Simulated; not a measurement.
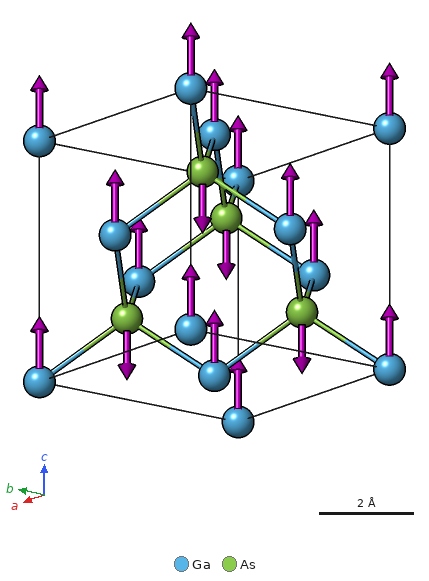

The lowest optical mode of crystalline GaAs relaxed at 16 GPa, space group F-43m (No. 216), at the zone centre. The purple arrows give the relative displacements of the atoms. The picture is a ball-and-stick view of the conventional cell (4 times the calculation's cell), seen from a free direction. Lengths and directions refer to the drawn axes.

Computed with DFT PBEsol, scalar-relativistic, plane waves, PAW.

The input:
```yaml
crystal:
  lattice:
    - [0.0, 2.6827529126, 2.6827529126]
    - [2.6827529126, 0.0, 2.6827529126]
    - [2.6827529126, 2.6827529126, 0.0]
  atoms:
    - { symbol: Ga, position: [0.0, 0.0, 0.0] }
    - { symbol: As, position: [0.75, 0.75, 0.75] }
basis:
  ecutwfc: 420
kpoints:
  mp_grid: { grid: [12, 12, 12] }
hamiltonian:
  xc: pbesol
scf:
  occupations: { method: fixed }
output:
  eigenvalues: true
phonons:
  method: dfpt
  dielectric: true
  rigid_motions: translations
  eigenvectors: true
```

Command:
```bash
dft run input.yaml --threads 1 --pin off --max-ram 3072MiB --backend cpu --events-out ev --progress --plain --runs-dir out
```

Frequencies are those without the non-analytic (LO–TO) term.

> Is this crystal at a minimum with respect to the drawn distortion?

Yes: this softest mode has a real frequency, and so have all others here. That speaks for this wave vector alone: the rest of the zone wasn't checked in this run. This is the T₂ mode (triply degenerate; one member of the set is drawn) at 318 cm⁻¹, the only optical level, infrared- and Raman-active by symmetry. The Ga sublattice moves against the As sublattice, along c; the kinetic energy is shared as Ga 52 %, As 48 %. Its infrared intensity is 6.4 (D/Å)²/amu for the set. The value is the transverse one; the longitudinal partner lies at 333 cm⁻¹.

Timing: the PBEsol phonon run behind this took 3.9 min of wall time on one thread of Arm Neoverse V1, with a peak memory of 1.4 GiB. The host was shared, and the program was a development build.
